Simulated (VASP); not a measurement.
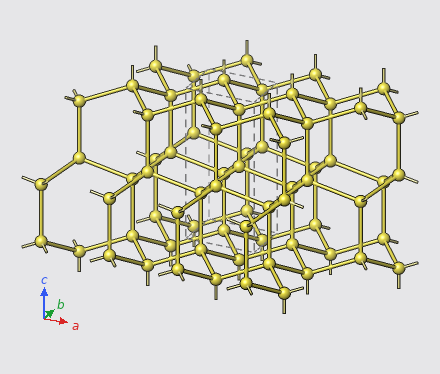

The picture shows a finite piece of the underlying net of a crystal structure, nodes on the atoms' positions. Nodes are coloured by topological kind. Short stubs are edges that leave the cut-out.

**Describe the net.**

A uninodal 4-connected, three-periodic net. It is the lon net, known from lonsdaleite, wurtzite and tridymite.

**Give point symbol and coordination sequence.**

6^6, sequence 4, 12, 25, 44.

The net was derived as follows. The compound is LiBr (space group P6_3mc, No. 186), taken as a cell listed in the Materials Project, as set up for an electronic-structure calculation. Bonds are taken as Br–Li below 2.9 Å; no other contact counts. Simplification: prune 0- and 1-connected atoms, fold 2-connected ones into links. Br and Li are 4-connected nodes.

Run time: the PBE single point behind this (4 atoms in its input) took 48 s of wall time on one MPI rank of Intel Xeon Platinum 8488C (Sapphire Rapids). Launch command: `mpirun -np 1 vasp_std > vasp.out`. The host was shared with other jobs, which can slow a run.
